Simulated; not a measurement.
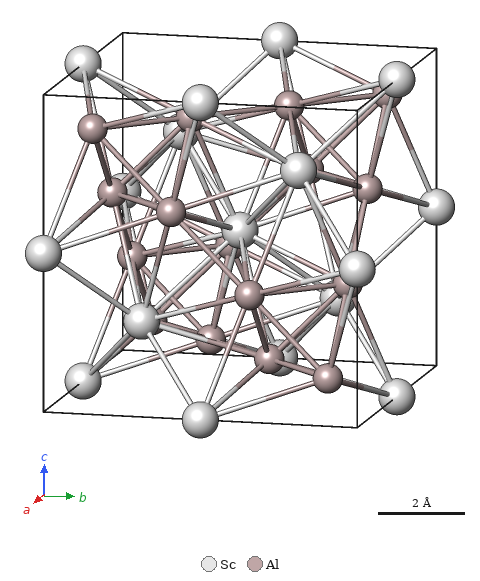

Lattice vibrations of a crystal of ScAl$_{2}$, at the zone centre. The picture is a ball-and-stick view of the conventional cell (4 times the calculation's cell), seen slightly off an axis. Lengths and directions refer to the drawn axes.

All numbers below come from DFT PBEsol, scalar-relativistic, plane waves, PAW. (plane-wave cutoff 420 eV; k-point mesh 8 × 8 × 8; occupations fermi dirac; smearing width 0.15 eV; no spin polarisation)

The frequencies depend somewhat on the k-mesh and the smearing.

**List the optical modes.**

The calculation's cell holds 6 atoms, so there are 15 optical modes, in 6 levels. The optical modes span T₂u + T₂g + 2T₁u + E_u + A₂u. No level is unstable.

```json
{"level": "1", "symmetry": "T₂u", "frequency (cm⁻¹)": "159", "activity": "silent"}
{"level": "2", "symmetry": "T₂g", "frequency (cm⁻¹)": "195", "activity": "Raman-active"}
{"level": "3", "symmetry": "T₁u", "frequency (cm⁻¹)": "204", "activity": "infrared-active"}
{"level": "4", "symmetry": "E_u", "frequency (cm⁻¹)": "266", "activity": "silent"}
{"level": "5", "symmetry": "T₁u", "frequency (cm⁻¹)": "353", "activity": "infrared-active"}
{"level": "6", "symmetry": "A₂u", "frequency (cm⁻¹)": "472", "activity": "silent"}
```

In this calculation the crystal has no gap, so free carriers would screen its infrared response.

The modes drawn as arrows (one member of each degenerate set):

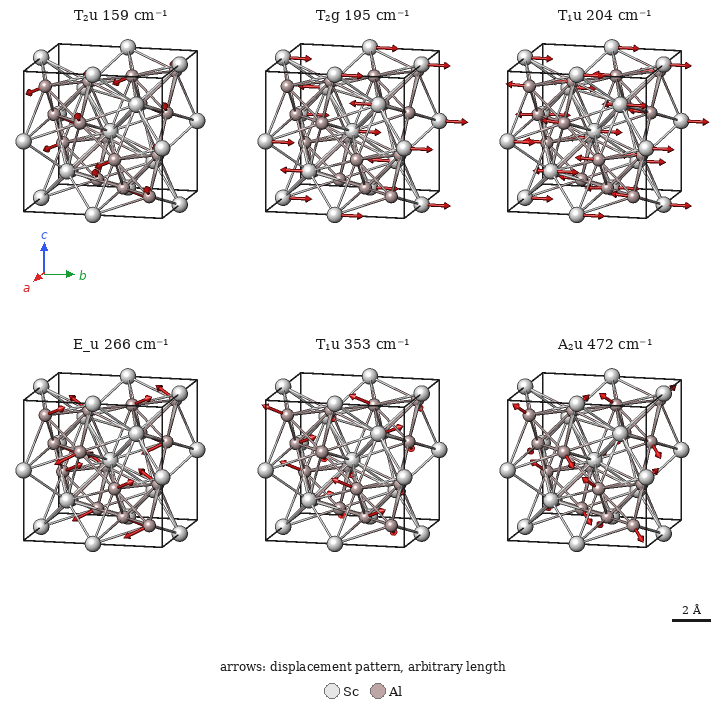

The PBEsol phonon run behind this took 39 s of wall time on 2 threads of Intel Xeon Platinum 8488C (Sapphire Rapids), with a peak memory of 1.7 GiB. The command was `dft run input.yaml --threads 2 --pin off --max-ram 6144MiB --backend cpu --events-out ev --progress --plain --runs-dir out`. The host was shared, and the program was a development build.
